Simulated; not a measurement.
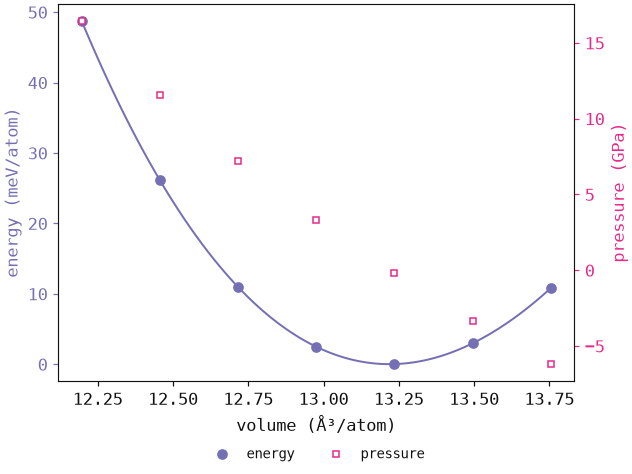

Computed with an electronic-structure code: plane-wave DFT, no spin polarisation; energies at scaled volumes of the given cell, shape and fractions fixed, counted from the fit's minimum, third-order Birch-Murnaghan fit. Level: PBE.

- k mesh: 7×7×7
- occupations: Fermi–Dirac
- smearing width: 0.05 eV
- potentials: built-in PAW
- wave cutoff: 420 eV
- density cutoff: 1680 eV

Cell as given: a = 3.996 Å, b = 3.996 Å, c = 4.063 Å, α = 90.00°, β = 90.00°, γ = 90.00°; 5 atoms.

Figure. Energy and pressure against volume for KNbO₃, space group P4mm (No. 99).

A third-order Birch–Murnaghan fit gives V0 = 13.22 Å³/atom, B0 = 171 GPa and B′ = 4.3. The energy is 48.71 meV/atom at volume 12.20 Å³/atom and 10.77 meV/atom at 13.75 Å³/atom; the lowest computed point is at volume 13.24 Å³/atom (0.03 meV/atom), and no other minimum shows. The pressure falls from 16.43 GPa at volume 12.20 Å³/atom to −6.20 GPa at 13.75 Å³/atom, and changes sign near 13.22 Å³/atom.

Limits of the calculation: the atomic fractions, and in a volume scan the shape, are frozen while scaling, which makes layered, chain and framework solids too stiff.

The PBE equation of state behind this (5 atoms in its input) took 23 s of wall time on 2 threads of Arm Neoverse V1. The host was shared, and the program was a development build.
